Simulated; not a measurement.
```xyz
8
Lattice="5.2500 0.0000 0.0000 0.0000 5.2500 0.0000 0.0000 0.0000 5.2500" Properties=species:S:1:pos:R:3 pbc="T T T"
Zr    0.0000    0.0000    0.0000
Zr    2.6250    2.6250    0.0000
Zr    2.6250    0.0000    2.6250
Zr    0.0000    2.6250    2.6250
S     2.6250    0.0000    0.0000
S     0.0000    2.6250    0.0000
S     0.0000    0.0000    2.6250
S     2.6250    2.6250    2.6250
```

Space group Fm-3m.

All numbers below come from DFT PBE, scalar-relativistic, plane waves, PAW.

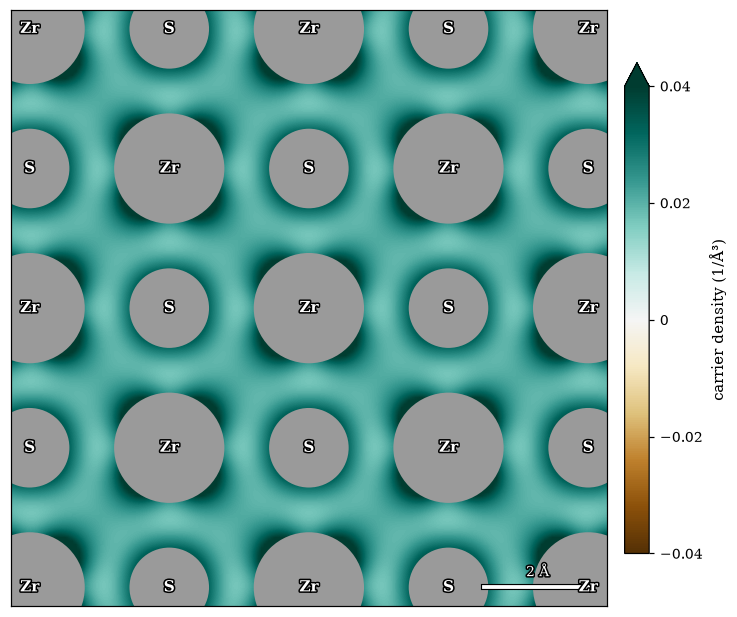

ZrS. Where the hole sits when 0.5 electron is taken from the 2-atom cell of the calculation (uniform compensating background, atoms fixed); the change of density for each carrier, counted positive where the carrier is: a map on the (100) plane of the conventional cell, with grey discs over the atomic cores. Cores are masked to 1.0 Å (Zr) and 0.7 Å (S).

In a PAW calculation such maps are meaningful between the atoms, not at the nuclei.

Question: Where does the doped charge go?

Answer: The hole is spread through the whole cell, and no element is preferred much beyond its share of the volume; the electrons' screening of the uniform background evens it out. Over the whole cell, outside the cores, it is densest at the edge of the masked core of Zr. The counter-flow of charge adds up to under 0.1 e for each carrier. These are shares of the net change, screening included; the states that take the carrier can be more concentrated. This is very heavy doping, far beyond the dilute limit.

Of two timed runs behind this (inputs of 2 atoms), the shorter needed 5 s of wall time and the longer 5.3 s, on 2 threads of Intel Xeon 6975P-C (Granite Rapids). Launch command: `dft run input.yaml --threads 2 --pin off --max-ram 4096MiB --backend cpu --events-out ev --progress --plain --runs-dir out`. The hosts were shared, so the times are rough. The program was a development build.
